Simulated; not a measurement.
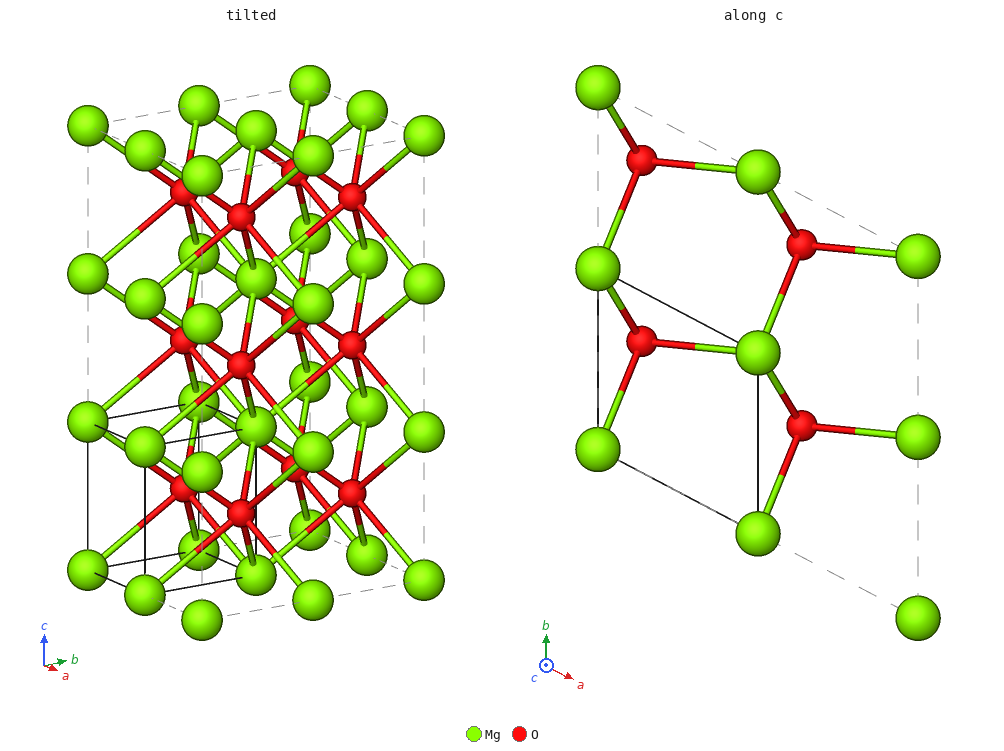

Crystal structure, ball-and-stick style, seen slightly off an axis and along the c axis. The unit cell (solid box) is repeated to 2×2×3 cells. Cell: a = 3.068 Å, b = 3.068 Å, c = 2.778 Å, α = 89.95°, β = 89.95°, γ = 117.80°.

What is this?

The formula is MgO. Strictly the space group is Amm2 (No. 38, within 0.01 Å). It is a distorted form of a primitive hexagonal structure, space group P-6m2 (No. 187) within 0.60 Å: tungsten carbide (WC) type. Cell content 1 Mg, 1 O; Z = 1. The neighbours of Mg are six O in a distorted trigonal prismatic arrangement at about 2.0 to 2.4 Å. The neighbours of O are six Mg in a distorted trigonal prismatic arrangement at about 2.0 to 2.4 Å. The bonds build a three-dimensional framework.

Provenance: a structure listed in the Materials Project. The cell was then strained or its atoms displaced on purpose. It was the input of a calculation with the program.

At this level of theory the cell isn't at rest (stretched, at -8 GPa and force components up to 0.8 eV/Å), so its distances can differ from those at equilibrium, the more so the softer the solid.

Timing: the PBE single point behind this (2 atoms in its input) needed 38 s (wall time) on one thread (processor not recorded). The command was `dft run input.yaml --threads 1 --pin off --max-ram 1331MiB --backend cpu --events-out ev --progress --plain --runs-dir out`. The program was a development build.
